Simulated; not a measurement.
Here is a crystal structure:

```
Sn O
1.0
     3.86817    0.00000    0.00000
     0.00000    3.86817    0.00000
     0.00000    0.00000    5.06728
Sn O
2 2
Direct
  0.50000 0.00000 0.22874
  0.00000 0.50000 0.77126
  0.47415 0.50000 0.00000
  0.00000 0.00000 0.00000
```

Question: Before looking at a picture, describe the arrangement of atoms.

Answer: The material is SnO. It belongs to space group Pm (No. 6) and has a primitive monoclinic lattice. Cell content 2 Sn, 2 O; Z = 2. About every Sn there are four O at 2.17 to 2.34 Å. About every O there are four Sn in a distorted tetrahedral arrangement at 2.17 to 2.34 Å. The contacts within bonding distance build SnO layers parallel to (001).

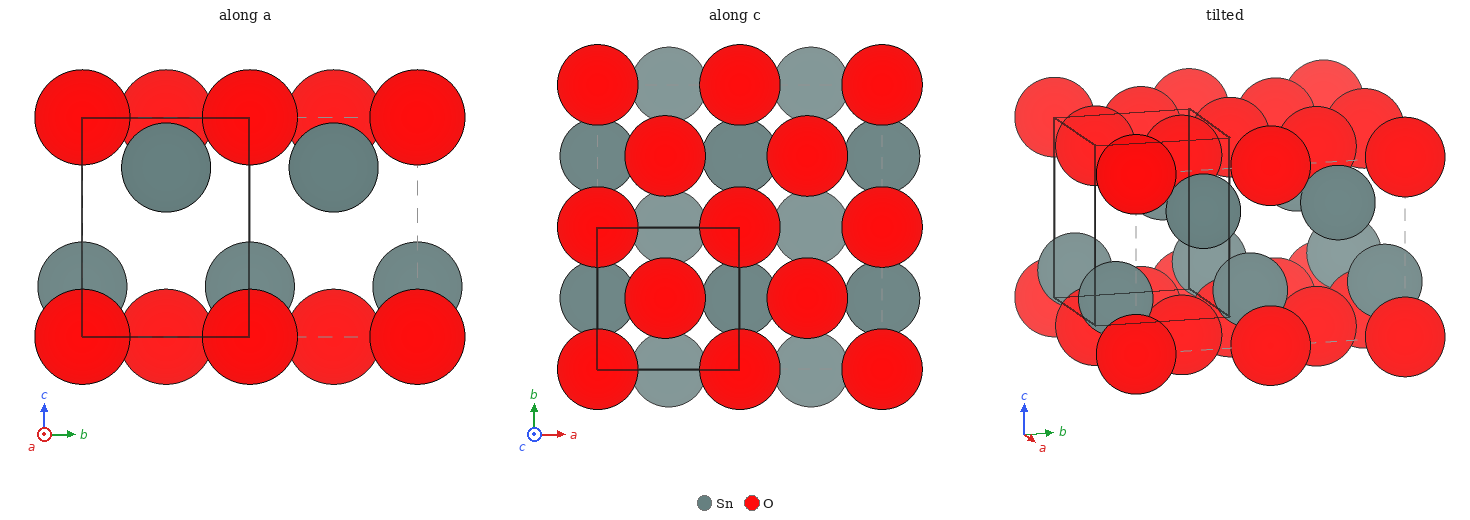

An orthographic space-filling view of the structure, along the a axis, along the c axis and slightly off an axis. The conventional unit cell (solid box) is repeated to 2×2×1 cells. Colours: tin teal, oxygen red.

The structure comes from a structure as deposited in the Crystallography Open Database. The cell was then strained or its atoms displaced on purpose. It went into a calculation with the program.

At this level of theory the run's own cell isn't at rest (forces up to 0.7 eV/Å), so its distances can differ from those at equilibrium, the more so the softer the solid.

Time and hardware: the PBE single point behind this (4 atoms in its input) needed 37 s of wall time on 2 threads of Intel Xeon at 2.5 GHz (Skylake/Cascade Lake), with a peak memory of 0.62 GiB. The command was `dft run input.yaml --threads 2 --pin off --max-ram 5120MiB --backend cpu --events-out ev --progress --plain --runs-dir out`. The host was shared with other jobs. The program was a development build.
